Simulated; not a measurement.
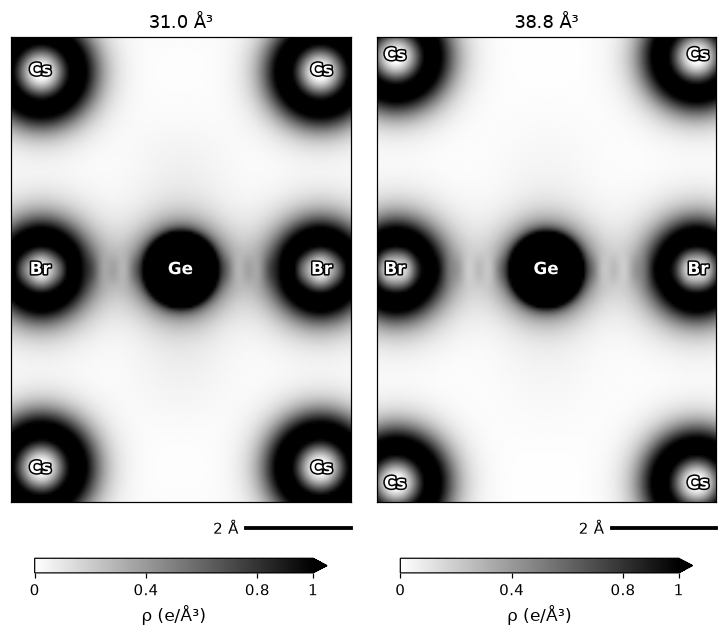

CsGeBr3. The valence charge density (pseudo) of cells scaled evenly to different volumes (given per atom above each panel), on the (011) plane of each (indices in the axes of the cell below), at one length scale and on one colour scale.

A structure from a database of computed crystals, not necessarily the ambient phase.

Computed with DFT PBE, scalar-relativistic, plane waves, PAW.

In a PAW calculation such maps are meaningful between the atoms, not at the nuclei.

The largest cell:

```cif
data_structure
_symmetry_space_group_name_H-M 'P 1'
_symmetry_Int_Tables_number 1
_cell_length_a 5.7886
_cell_length_b 5.7886
_cell_length_c 5.7886
_cell_angle_alpha 90.000
_cell_angle_beta 90.000
_cell_angle_gamma 90.000
_cell_volume 193.96
loop_
_atom_site_label
_atom_site_type_symbol
_atom_site_fract_x
_atom_site_fract_y
_atom_site_fract_z
_atom_site_occupancy
Cs1 Cs 0.00000 0.00000 0.00000 1
Ge1 Ge 0.50000 0.50000 0.50000 1
Br1 Br 0.50000 0.50000 0.00000 1
Br2 Br 0.50000 0.00000 0.50000 1
Br3 Br 0.00000 0.50000 0.50000 1
```

| volume (Å³/atom) | Ge–Br contact in the plane (Å) | ρ at its midpoint (e/Å³) | pressure (GPa) | 
| --- | --- | --- | --- |
| 31.03 | 2.687 | 0.365 | 3.9 | 
| 35.27 | 2.804 | ? | ? | 
| 38.79 | 2.894 | 0.199 | −1.7 | 

**What values belong in the row with question marks?**

Over the known rows ln ρ falls by 2.93 per Å of Ge–Br distance (the line through the two), which gives 0.259 e/Å³ at 2.804 Å; the calculation gives 0.244 e/Å³. For the pressure, a straight line in volume between the neighbouring rows gives 0.8 GPa; the calculation gives 0.0, lower because pressure rises ever faster on compression.

Wall time of the runs with 5 atoms in the input: PBE single point (2 runs), 4.6 to 4.8 s each on one thread of Intel Xeon Platinum 8488C (Sapphire Rapids); PBE cell relaxation, 31 s on one thread of Arm Neoverse V2. Launch command: `dft run input.yaml --threads 1 --pin off --max-ram 2560MiB --backend cpu --events-out ev --progress --plain --runs-dir out`. This isn't a like-for-like benchmark. The hosts were shared with other jobs. The program was a development build.
